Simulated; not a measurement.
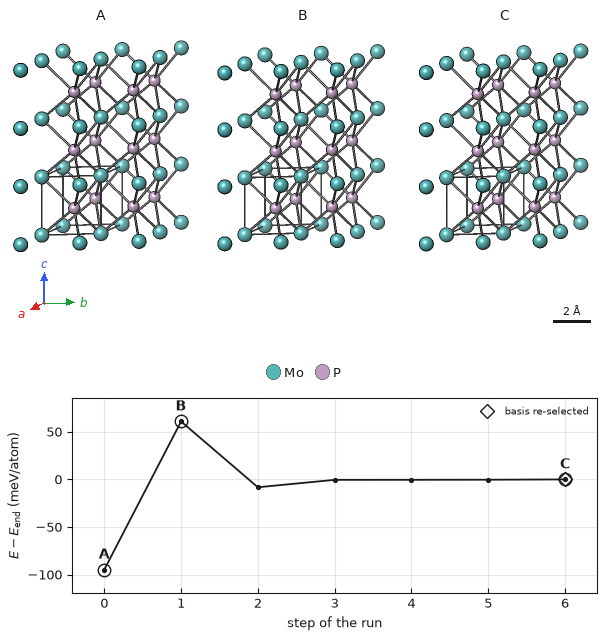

Frames of a relaxation of a crystal of MoP (set up in P-6m2), marked on the history of the run. Style: ball-and-stick. Shown: the cell of the calculation, repeated 2 × 2 × 3 with one cell outlined, from a free direction.

Case: relaxed at 25 GPa.

Theory: DFT PBE, scalar-relativistic, plane waves, PAW. Settings: plane-wave cutoff 420 eV; k-point mesh 18 × 18 × 14; occupations fermi dirac; smearing width 0.15 eV; target pressure 25 GPa; no spin polarisation; cell and atoms relaxed; force threshold 0.001 eV/Å; at most 60 steps.

> Describe the path.

The atoms keep their places relative to the cell (all moves are under 0.005 Å). Cell: a = b 3.244 → 3.121 Å (−3.8 %), c 3.193 → 3.137 Å (−1.8 %). Volume −9.1 %. Among the contacts that change: Mo–P 2.461 → 2.389 Å. The space group stays P-6m2 (No. 187). The energy rises by 94.7 meV per atom in 5 accepted moves (6 points after the start). With the target pressure of 25 GPa, the enthalpy E + pV changes by −111 meV per atom. All forces vanish by symmetry, so only the cell relaxes. Pressure: 0.00 GPa at the start and 25.00 GPa at the end. At 1 point the geometry stayed and the basis and grid were re-selected for the new cell (energy shift of 0.3 meV per atom at most each time). From step 0 to 1: volume −11.4 %, energy +156 meV per atom. From step 1 to 6: volume +2.6 %, energy −60.9 meV per atom.

Timing: the PBE cell relaxation behind this (2 atoms in its input) took 78 s (wall time) on one thread of Arm Neoverse V2, with a peak memory of 0.43 GiB. Command: `dft run input.yaml --threads 1 --pin off --max-ram 3072MiB --backend cpu --events-out ev --progress --plain --runs-dir out`. The host was shared, so the time is rough. The program was a development build.
